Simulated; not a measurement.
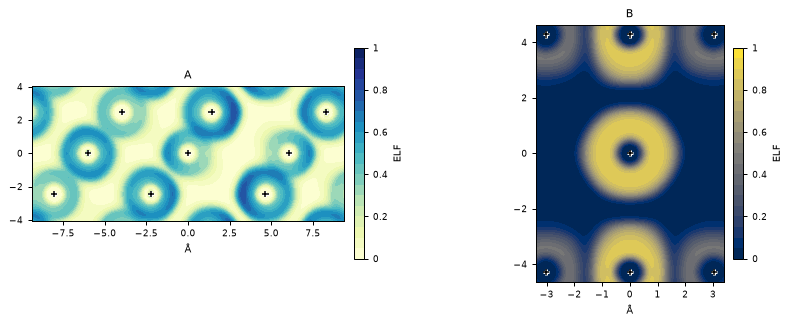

The ELF of 2 systems, each on a plane through atoms (crosses mark nuclei in the plane).

All numbers below come from an electronic-structure code, DFT PBE, scalar-relativistic, plane waves, PAW.

System 1: Ge2Sb2Te5, the (110) plane of the conventional cell. Space group P-3m1; a cell that goes back to a database of computed crystals (as listed there, or changed since), not necessarily the ambient phase.

```
Ge Sb Te
1.0
     4.26383    0.00000    0.00000
    -2.13191    3.69258    0.00000
     0.00000    0.00000   18.06574
Ge Sb Te
2 2 5
Direct
  0.00000 0.00000 0.33208
  0.00000 0.00000 0.66792
  0.33333 0.66667 0.11226
  0.66667 0.33333 0.88774
  0.00000 0.00000 0.00000
  0.33333 0.66667 0.79107
  0.66667 0.33333 0.20893
  0.33333 0.66667 0.41040
  0.66667 0.33333 0.58960
```

System 2: CsPbBr3, the (101̄) plane of the conventional cell. Space group Pm-3m; changed on purpose from its base cell (volume × 1.03).

```xyz
5
Lattice="6.0622 0.0000 0.0000 0.0000 6.0622 0.0000 0.0000 0.0000 6.0622" Properties=species:S:1:pos:R:3 pbc="T T T"
Cs    0.0000    0.0000    0.0000
Pb    3.0311    3.0311    3.0311
Br    0.0000    3.0311    3.0311
Br    3.0311    0.0000    3.0311
Br    3.0311    3.0311    0.0000
```

Question: Match each panel to its system.

Answer: Panel A is system 1, Ge2Sb2Te5: the plane holds Ge, Sb and Te. Ge–Te (2.84 Å): the ELF peaks at about 0.70 in the valence shell of Te, 1.3 Å from its nucleus, and is about 0.70 at the midpoint. Panel B is system 2, CsPbBr3: the plane holds Cs, Pb and Br. Pb–Br (3.03 Å): the ELF is about 0.25 at the midpoint.

Wall times: PBE single point (5 atoms), 2.6 s on one thread of AMD EPYC 9R45 (Zen 5); PBE cell relaxation (9 atoms), 69 s on 4 threads of AMD EPYC 7R43 (Zen 3). Launch command of the longer: `dft run input.yaml --threads 4 --pin off --max-ram 9216MiB --backend cpu --events-out ev --progress --plain --runs-dir out`. This isn't a like-for-like benchmark. The hosts were shared, and the program was a development build.
